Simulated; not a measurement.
# Geometry relaxation of W (part 3 of 3)

Continued. System: W (slab, 16 atoms in the cell). Method: DFT PBE+D3(BJ), scalar-relativistic, plane waves, PAW, no spin polarisation; cutoff 420 eV, 3×3×1 k-mesh, Gaussian smearing of 0.1 eV. The structure derives from an entry of the Crystallography Open Database. The input holds or restrains some coordinates. It belongs to a series of runs on one base structure; here: clean slab, lower planes held.

Geometry of the input (Å; fractional positions):
```
6.3187  0.0000  0.0000
0.0000  6.3187  0.0000
0.0000  0.0000  20.7391
W  0.2500  0.7500  0.3857
W  0.2500  0.2500  0.3857
W  0.7500  0.7500  0.3857
W  0.7500  0.2500  0.3857
W  0.5000  0.5000  0.4619
W  0.5000  0.0000  0.4619
W  0.0000  0.5000  0.4619
W  0.0000  0.0000  0.4619
W  0.7500  0.2500  0.5381
W  0.7500  0.7500  0.5381
W  0.2500  0.2500  0.5381
W  0.2500  0.7500  0.5381
W  0.0000  0.0000  0.6143
W  0.0000  0.5000  0.6143
W  0.5000  0.0000  0.6143
W  0.5000  0.5000  0.6143
```

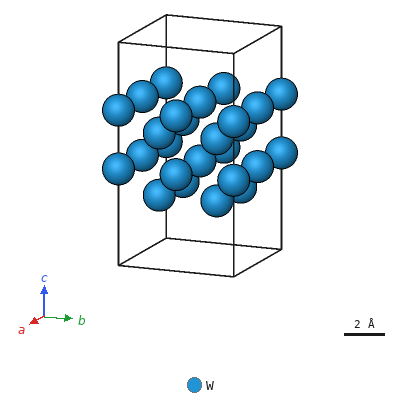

The geometry at step 3 of the log (spheres-only view of the cell of the calculation, with the vacuum cut short, seen slightly off an axis).

Output, continued:
```
  k-point 1: bands = ["-69.6509", "-69.6191", "-69.5925", "-69.5879", "-69.5676", "-69.5577", "-69.5533", "-69.5498", "-69.5247", "-69.5225", "-69.4977", "-69.4928", "-69.4649", "-69.4603", "-69.4372", "-69.4074", "-34.4315", "-34.4217", "-34.4131", "-34.3879", "-34.3738", "-34.3469", "-34.2713", "-34.2028", "-34.1792", "-34.1759", "-34.1657", "-34.1208", "-34.0723", "-34.0423", "-34.0416", "-34.0295", "-33.9770", "-33.8945", "-33.8735", "-33.8453", "-33.8227", "-33.8210", "-33.7920", "-33.7817", "-33.7682", "-33.7483", "-33.6938", "-33.6894", "-33.6573", "-33.6251", "-33.5984", "-33.5620", "-33.5535", "-33.5415", "-33.5126", "-33.4964", "-33.4901", "-33.4900", "-33.4479", "-33.3934", "-33.3732", "-33.3367", "-33.3299", "-33.3146", "-33.3138", "-33.3116", "-33.2792", "-33.2665", "-3.6024", "-2.2031", "-1.4874", "-1.1296", "-0.7923", "-0.7212", "-0.6152", "-0.5754", "-0.5059", "-0.3309", "-0.0808", "0.0961", "0.1186", "0.2244", "0.3536", "0.6783", "0.7905", "0.9585", "1.2313", "1.2603", "1.3517", "1.3789", "1.3972", "1.5617", "1.5701", "1.7839", "1.9432", "1.9949", "2.0573", "2.5792", "2.6156", "2.6461", "2.6766", "2.7803", "2.9016", "3.0047", "3.1086", "3.4080", "3.4284", "3.6093", "3.6556", "3.6653", "3.7812", "3.8127", "3.8852", "3.9070", "4.1674", "4.3455", "4.4122", "4.4227", "4.4249", "4.5203", "4.5393", "4.7194", "4.9517", "5.4252", "5.4362", "5.5080", "5.6203", "5.6812", "5.8436", "5.8846", "6.0066", "6.0442", "6.0649", "6.0917", "6.2105", "6.2706", "6.2907", "6.4131", "6.5946"]
  k-point 2: bands = ["-69.6395", "-69.6124", "-69.6124", "-69.5973", "-69.5586", "-69.5503", "-69.5488", "-69.5488", "-69.5251", "-69.5197", "-69.5197", "-69.5048", "-69.4512", "-69.4408", "-69.4408", "-69.4163", "-34.3798", "-34.3798", "-34.3752", "-34.3188", "-34.2927", "-34.2927", "-34.2578", "-34.2457", "-34.1912", "-34.1755", "-34.1755", "-34.1748", "-34.0884", "-34.0884", "-34.0604", "-34.0560", "-34.0336", "-33.9220", "-33.8794", "-33.8794", "-33.8668", "-33.8618", "-33.8509", "-33.8509", "-33.7881", "-33.6999", "-33.6999", "-33.6435", "-33.5805", "-33.5805", "-33.5704", "-33.5531", "-33.5522", "-33.5472", "-33.5472", "-33.5080", "-33.4965", "-33.4524", "-33.4471", "-33.4471", "-33.3420", "-33.3283", "-33.3283", "-33.3060", "-33.3020", "-33.3020", "-33.2942", "-33.2749", "-3.0368", "-1.7223", "-1.7223", "-1.0048", "-0.9610", "-0.4740", "-0.4740", "-0.0657", "0.0094", "0.1610", "0.1610", "0.2000", "0.5392", "0.6694", "0.6876", "0.6876", "0.7975", "0.7975", "0.9402", "1.0534", "1.2433", "1.4292", "1.4292", "1.5492", "1.5765", "1.6571", "1.6571", "1.9817", "2.0134", "2.0148", "2.1253", "2.2423", "2.2423", "2.4655", "2.5057", "2.5057", "2.5323", "2.9038", "2.9038", "3.5565", "3.5565", "3.5730", "3.6829", "3.7258", "3.8327", "3.8714", "3.8714", "4.0178", "4.0178", "4.0402", "4.2386", "4.4281", "4.5893", "4.7867", "4.8271", "4.8271", "5.0904", "5.5721", "5.5721", "5.6142", "5.6142", "5.6489", "5.7355", "5.9827", "5.9827", "6.0934", "6.1356", "6.4228", "6.5516", "6.6570", "6.6570"]
--- Relaxed structure (5 steps of the walk, 4 accepted, 0 SCFs on fresh bases) ---
  F+E_penalty+E_count = -166143.20981484 eV   max|allowed force component| = 1.302e-2 eV/Å
  atoms:
    - { symbol: W, position: [0.25, 0.7499999999999999, 0.38574549930000007] }
    - { symbol: W, position: [0.25, 0.25, 0.38574549930000007] }
    - { symbol: W, position: [0.7499999999999999, 0.7499999999999999, 0.38574549930000007] }
    - { symbol: W, position: [0.7499999999999999, 0.25, 0.38574549930000007] }
    - { symbol: W, position: [0.5, 0.5, 0.46191516640000013] }
    - { symbol: W, position: [0.5, 0.0, 0.46191516640000013] }
    - { symbol: W, position: [0.0, 0.5, 0.46191516640000013] }
    - { symbol: W, position: [0.0, 0.0, 0.46191516640000013] }
    - { symbol: W, position: [0.7499999999999999, 0.25, 0.5417508274814676] }
    - { symbol: W, position: [0.7499999999999999, 0.7499999999999999, 0.5417508274814676] }
    - { symbol: W, position: [0.25, 0.25, 0.5417508274814676] }
    - { symbol: W, position: [0.25, 0.7499999999999999, 0.5417508274814676] }
    - { symbol: W, position: [-2.6288709305178027e-18, -3.4099056730219042e-34, 0.6101319781989614] }
    - { symbol: W, position: [-2.6288709305178035e-18, 0.5, 0.6101319781989614] }
    - { symbol: W, position: [0.5, -4.276669405549818e-34, 0.6101319781989614] }
    - { symbol: W, position: [0.5, 0.5, 0.6101319781989614] }
```

Trajectory as extended XYZ (Å, eV, eV/Å), 5 frames, from step=1 to step=5:
```
16
Lattice="6.3187 0.0000 0.0000 0.0000 6.3187 0.0000 0.0000 0.0000 20.7391" Properties=species:S:1:pos:R:3:forces:R:3 step=1 energy=-166142.61129
W     1.5797    4.7391    8.0000    0.0000   0.0000   1.6493
W     1.5797    1.5797    8.0000    0.0000   0.0000   1.6493
W     4.7391    4.7391    8.0000    0.0000   0.0000   1.6493
W     4.7391    1.5797    8.0000    0.0000   0.0000   1.6493
W     3.1594    3.1594    9.5797    0.0000   0.0000  -2.0549
W     3.1594    0.0000    9.5797    0.0000   0.0000  -2.0549
W     0.0000    3.1594    9.5797    0.0000   0.0000  -2.0549
W     0.0000    0.0000    9.5797    0.0000   0.0000  -2.0549
W     4.7391    1.5797   11.1594    0.0000   0.0000   2.0548
W     4.7391    4.7391   11.1594    0.0000   0.0000   2.0548
W     1.5797    1.5797   11.1594    0.0000   0.0000   2.0548
W     1.5797    4.7391   11.1594    0.0000   0.0000   2.0548
W     0.0000    0.0000   12.7391    0.0000   0.0000  -1.6492
W     0.0000    3.1594   12.7391    0.0000   0.0000  -1.6492
W     3.1594    0.0000   12.7391    0.0000   0.0000  -1.6492
W     3.1594    3.1594   12.7391    0.0000   0.0000  -1.6492
16
Lattice="6.3187 0.0000 0.0000 0.0000 6.3187 0.0000 0.0000 0.0000 20.7391" Properties=species:S:1:pos:R:3:forces:R:3 step=2 energy=-166142.22413 accepted=F
W     1.5797    4.7391    8.0000    0.0000   0.0000   2.1197
W     1.5797    1.5797    8.0000    0.0000   0.0000   2.1197
W     4.7391    4.7391    8.0000    0.0000   0.0000   2.1197
W     4.7391    1.5797    8.0000    0.0000   0.0000   2.1197
W     3.1594    3.1594    9.5797    0.0000   0.0000  -1.9352
W     3.1594    0.0000    9.5797    0.0000   0.0000  -1.9352
W     0.0000    3.1594    9.5797    0.0000   0.0000  -1.9352
W     0.0000    0.0000    9.5797    0.0000   0.0000  -1.9352
W     4.7391    1.5797   11.3281    0.0000   0.0000  -2.6434
W     4.7391    4.7391   11.3281    0.0000   0.0000  -2.6434
W     1.5797    1.5797   11.3281    0.0000   0.0000  -2.6434
W     1.5797    4.7391   11.3281    0.0000   0.0000  -2.6434
W     0.0000    0.0000   12.5444    0.0000   0.0000   2.4571
W     0.0000    3.1594   12.5444    0.0000   0.0000   2.4571
W     3.1594    0.0000   12.5444    0.0000   0.0000   2.4571
W     3.1594    3.1594   12.5444    0.0000   0.0000   2.4571
16
Lattice="6.3187 0.0000 0.0000 0.0000 6.3187 0.0000 0.0000 0.0000 20.7391" Properties=species:S:1:pos:R:3:forces:R:3 step=3 energy=-166143.20506
W     1.5797    4.7391    8.0000    0.0000   0.0000   1.8505
W     1.5797    1.5797    8.0000    0.0000   0.0000   1.8505
W     4.7391    4.7391    8.0000    0.0000   0.0000   1.8505
W     4.7391    1.5797    8.0000    0.0000   0.0000   1.8505
W     3.1594    3.1594    9.5797    0.0000   0.0000  -1.8545
W     3.1594    0.0000    9.5797    0.0000   0.0000  -1.8545
W     0.0000    3.1594    9.5797    0.0000   0.0000  -1.8545
W     0.0000    0.0000    9.5797    0.0000   0.0000  -1.8545
W     4.7391    1.5797   11.2412    0.0000   0.0000  -0.1586
W     4.7391    4.7391   11.2412    0.0000   0.0000  -0.1586
W     1.5797    1.5797   11.2412    0.0000   0.0000  -0.1586
W     1.5797    4.7391   11.2412    0.0000   0.0000  -0.1586
W     0.0000    0.0000   12.6442    0.0000   0.0000   0.1625
W     0.0000    3.1594   12.6442    0.0000   0.0000   0.1625
W     3.1594    0.0000   12.6442    0.0000   0.0000   0.1625
W     3.1594    3.1594   12.6442    0.0000   0.0000   0.1625
16
Lattice="6.3187 0.0000 0.0000 0.0000 6.3187 0.0000 0.0000 0.0000 20.7391" Properties=species:S:1:pos:R:3:forces:R:3 step=4 energy=-166143.20971
W     1.5797    4.7391    8.0000    0.0000   0.0000   1.8410
W     1.5797    1.5797    8.0000    0.0000   0.0000   1.8410
W     4.7391    4.7391    8.0000    0.0000   0.0000   1.8410
W     4.7391    1.5797    8.0000    0.0000   0.0000   1.8410
W     3.1594    3.1594    9.5797    0.0000   0.0000  -1.8199
W     3.1594    0.0000    9.5797    0.0000   0.0000  -1.8199
W     0.0000    3.1594    9.5797    0.0000   0.0000  -1.8199
W     0.0000    0.0000    9.5797    0.0000   0.0000  -1.8199
W     4.7391    1.5797   11.2392    0.0000   0.0000  -0.0338
W     4.7391    4.7391   11.2392    0.0000   0.0000  -0.0338
W     1.5797    1.5797   11.2392    0.0000   0.0000  -0.0338
W     1.5797    4.7391   11.2392    0.0000   0.0000  -0.0338
W     0.0000    0.0000   12.6553    0.0000   0.0000   0.0124
W     0.0000    3.1594   12.6553    0.0000   0.0000   0.0124
W     3.1594    0.0000   12.6553    0.0000   0.0000   0.0124
W     3.1594    3.1594   12.6553    0.0000   0.0000   0.0124
16
Lattice="6.3187 0.0000 0.0000 0.0000 6.3187 0.0000 0.0000 0.0000 20.7391" Properties=species:S:1:pos:R:3:forces:R:3 step=5 energy=-166143.20982
W     1.5797    4.7391    8.0000    0.0000   0.0000   1.8298
W     1.5797    1.5797    8.0000    0.0000   0.0000   1.8298
W     4.7391    4.7391    8.0000    0.0000   0.0000   1.8298
W     4.7391    1.5797    8.0000    0.0000   0.0000   1.8298
W     3.1594    3.1594    9.5797    0.0000   0.0000  -1.8451
W     3.1594    0.0000    9.5797    0.0000   0.0000  -1.8451
W     0.0000    3.1594    9.5797    0.0000   0.0000  -1.8451
W     0.0000    0.0000    9.5797    0.0000   0.0000  -1.8451
W     4.7391    1.5797   11.2354    0.0000   0.0000   0.0130
W     4.7391    4.7391   11.2354    0.0000   0.0000   0.0130
W     1.5797    1.5797   11.2354    0.0000   0.0000   0.0130
W     1.5797    4.7391   11.2354    0.0000   0.0000   0.0130
W     0.0000    0.0000   12.6536    0.0000   0.0000   0.0023
W     0.0000    3.1594   12.6536    0.0000   0.0000   0.0023
W     3.1594    0.0000   12.6536    0.0000   0.0000   0.0023
W     3.1594    3.1594   12.6536    0.0000   0.0000   0.0023
```

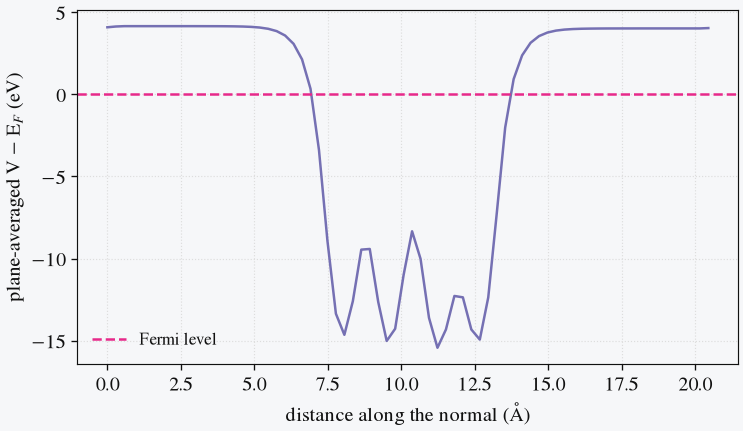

Plane average of the electrostatic potential energy of an electron across the cell, from the Fermi level. The vacuum level lies 4.02 eV above the Fermi level on the upper side and 4.16 eV on the lower.

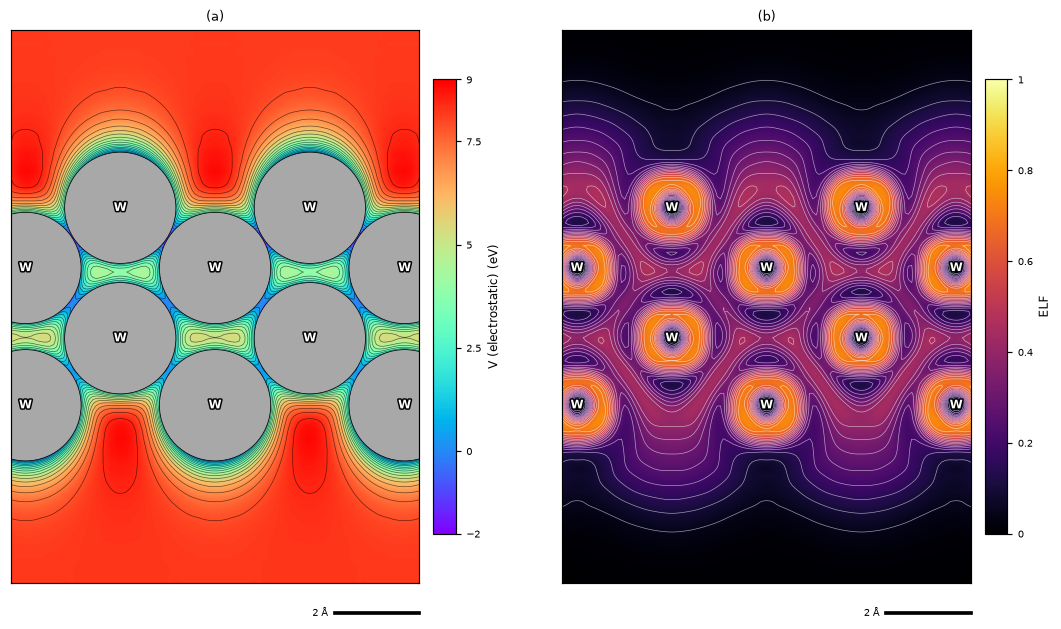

(a) electrostatic potential energy of an electron; (b) electron localisation function on the (11̄0) plane of the calculation cell, a cut from vacuum to vacuum. Grey discs, where drawn, cover atomic cores. The section cuts through W sites. W–W (2.65 Å): the ELF is about 0.45 at the midpoint, as expected for metallic bonding. W–W (2.74 Å): the ELF is about 0.45 at the midpoint (metallic bonding. W–W (2.78 Å): the ELF is about 0.35 at the midpoint, as expected for metallic bonding. The strong features right at W lie inside the PAW spheres (semicore, d or f shells) and say nothing about bonding. The fields are those of the smooth PAW valence density.

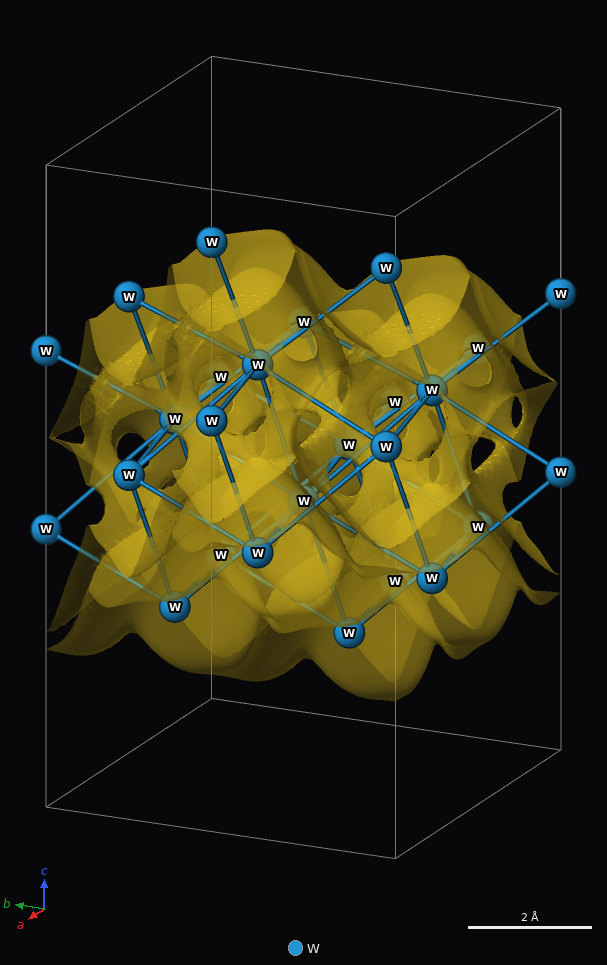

Isosurface of the electron localisation function at 0.4 (yellow), seen at an oblique angle. Core shells and regions of very low density are left out. Sticks mark near contacts. The ELF exceeds this value in sheets that run through the cell in two directions, counted in one cell of 16 atoms. Along the contacts the grid gives the following. W–W (2.65 Å): the ELF is about 0.45 at the midpoint, which marks metallic bonding. W–W (2.74 Å): the ELF is about 0.45 at the midpoint, as expected for nearly free electrons, as in a simple metal.

Timing: a run of the PBE+D3(BJ) relaxation behind this (16 atoms in its input) needed 25 s of wall time on 4 threads of Intel Xeon 6975P-C (Granite Rapids), with a peak memory of 1.7 GiB. Launch command: `dft run input.yaml --threads 4 --pin off --max-ram 10240MiB --backend cpu --events-out ev --progress --plain --runs-dir out`. The host was shared, so the time is rough. The program was a development build.
